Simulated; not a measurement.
## Fe13Co3: geometry relaxation (part 4 of 4)

The same run, continued: Fe13Co3 (16 atoms in the cell); DFT r2SCAN, scalar-relativistic, plane waves, PAW, spin-polarised; cutoff 500 eV, 6×6×6 k-mesh, Gaussian smearing of 0.1 eV, collinear spins. The structure derives from a Materials Project entry.

Geometry of the input (Å; fractional positions):
```
5.6927  0.0000  0.0000
0.0000  5.6927  0.0000
0.0000  0.0000  5.6911
Fe 0.5000  0.0000  0.5000
Fe 0.7483  0.2517  0.7523
Fe 0.2517  0.7483  0.2477
Fe 0.2517  0.7483  0.7523
Fe 0.2517  0.2517  0.7523
Fe 0.0000  0.0000  0.5000
Fe 0.7483  0.2517  0.2477
Fe 0.7483  0.7483  0.7523
Fe 0.7483  0.7483  0.2477
Fe 0.0000  0.5000  0.5000
Fe 0.5000  0.0000  0.0000
Fe 0.2517  0.2517  0.2477
Fe 0.0000  0.5000  0.0000
Co 0.0000  0.0000  0.0000
Co 0.5000  0.5000  0.5000
Co 0.5000  0.5000  0.0000
```

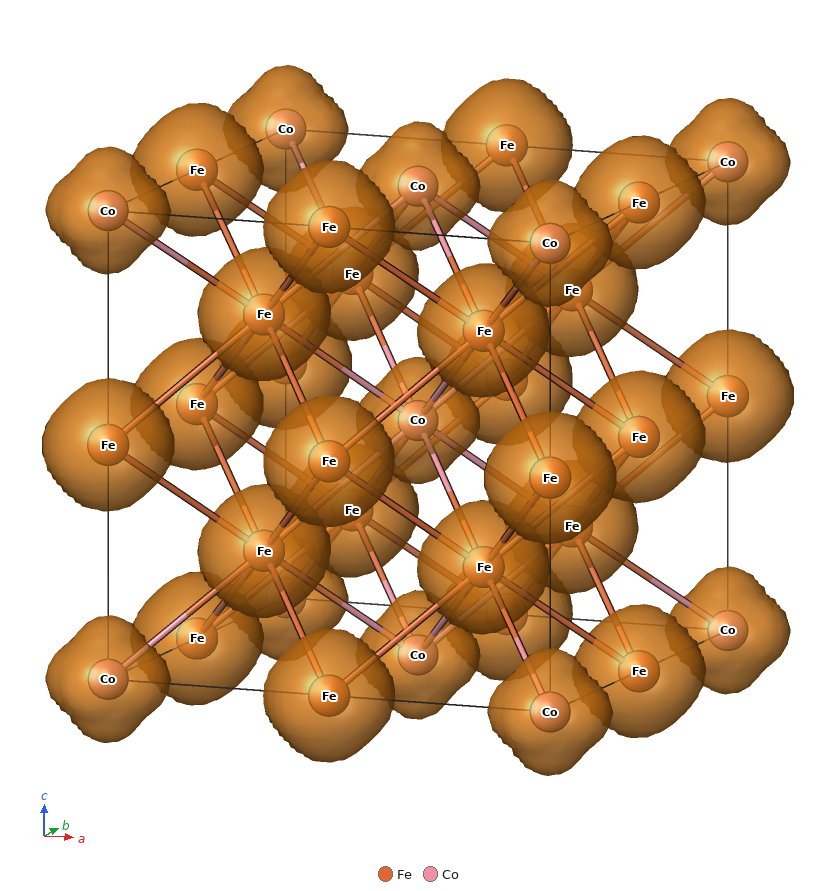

*Isosurfaces of the spin density (up minus down) at +0.3 (orange) and −0.3 e/Å³ (purple), seen slightly off an axis. Sticks mark near contacts. The outline is the cell set on symmetry axes.*

The cell of the calculation (16 atoms) carries 40.0 μB net. Only one sign reaches the isovalue. The plotted fields are those of the smooth pseudo-waves, so they aren't physical inside the PAW spheres.

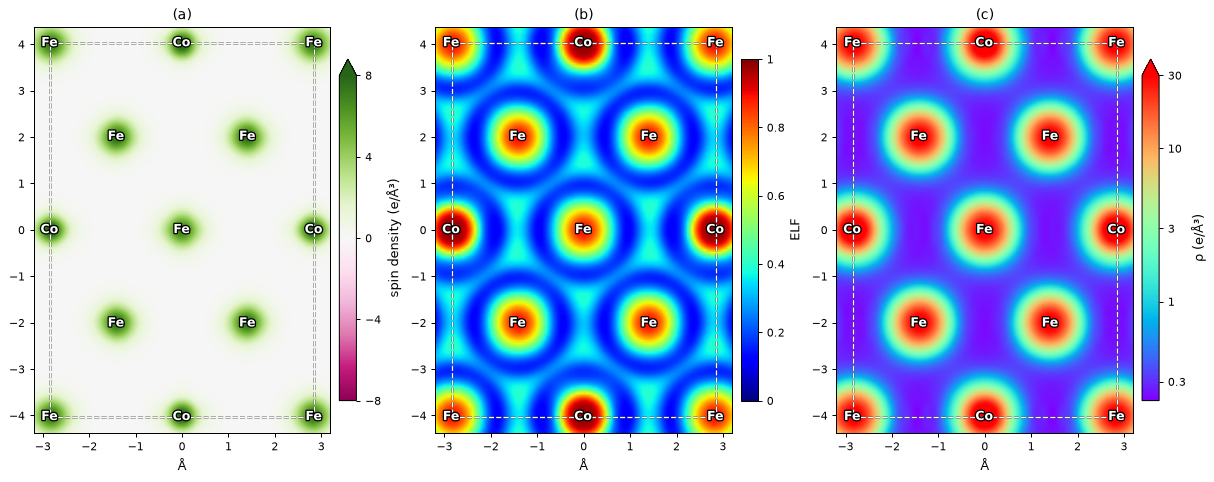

*(a) spin density; (b) electron localisation function; (c) valence charge density (pseudo) on the (101) plane of the conventional cell.*

The section cuts through Fe and Co sites. Fe–Co (2.47 Å): ρ is about 0.34 e/Å³ halfway; the ELF is about 0.25 at the midpoint (no shared electron pair). Fe–Fe (2.47 Å): ρ is about 0.34 e/Å³ halfway; the ELF is about 0.25 at the midpoint (no shared electron pair). Away from the nuclei the density in this plane falls to 0.23 e/Å³ at its lowest. The strong features right at Fe and Co lie inside the PAW spheres (semicore, d or f shells) and say nothing about bonding. The cell of the calculation (16 atoms) carries 40.0 μB net.

Timing: the r2SCAN cell relaxation behind this (16 atoms in its input) took 12 min on 4 threads of virtual AMD Turin (Zen 5), with a peak memory of 3.3 GiB. Command: `dft run input.yaml --threads 4 --pin off --max-ram 10240MiB --backend cpu --events-out ev --progress --plain --runs-dir out`. The host was shared with other jobs. The program was a development build.
